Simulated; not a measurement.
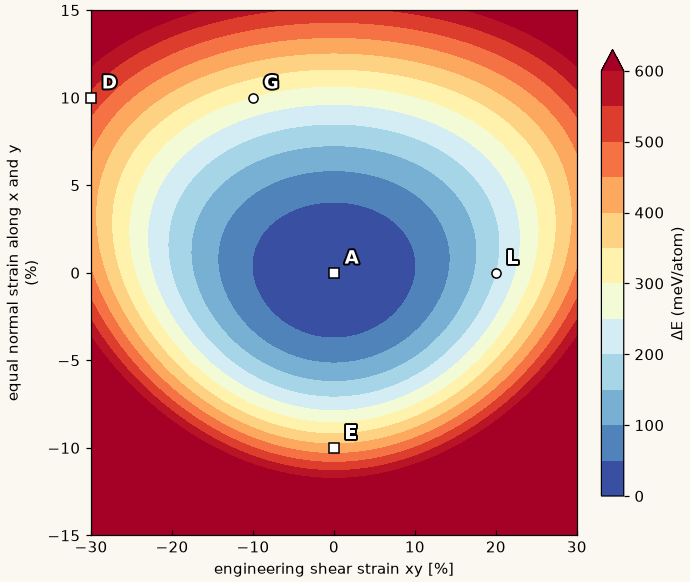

SiO2 (P3_221, No. 154; 9 atoms in the cell). The energy is mapped over two homogeneous strains (x along [1 0 0], y along [1 2 0], z along [0 0 1] of the conventional cell). Coordinates scanned: (1) engineering shear strain xy; (2) equal normal strain along x and y. Nothing is relaxed (fractional coordinates fixed). Grid: 7 × 7 points; 28 points were computed and 21 follow by symmetry. Points are written as (first, second). All energies are given in meV/atom relative to the lowest grid point. All numbers below come from an electronic-structure code, DFT PBE+D3(BJ), scalar-relativistic, plane waves, PAW. Settings: cutoff 520 eV, k-mesh 6×6×4 in the order of the run's cell vectors, gaussian smearing 0.05 eV, no spin polarisation.

In the figure: filled contours, one colour for all values above the top of the scale, lettered points. Between grid points the surface is interpolated.

Q: Is D the lowest point of the computed grid?

A: No. D lies 533 meV/atom above the lowest grid point, which is at (0 %, 0 %).

Q: Which space group has the cell at each letter?

A: A: P3_221; D: P1; E: P3_221; G: P1; L: P1.

Q: What kind of point is each of A, E, G: minimum, saddle, maximum or slope?

A: A: minimum; E: on a slope; G: on a slope. (In these two coordinates alone; a stationary point may lie a little off the grid point.)

PAW datasets: the set soft_1.

Run time: the run behind this (9 atoms in its input) took 16 min of wall time on 2 threads of Arm Neoverse N1. Command: `dft run input.yaml --threads 2 --pin off --max-ram 4096MiB --backend cpu --events-out ev --progress --plain --runs-dir out`. The host was shared, and the program was a development build.
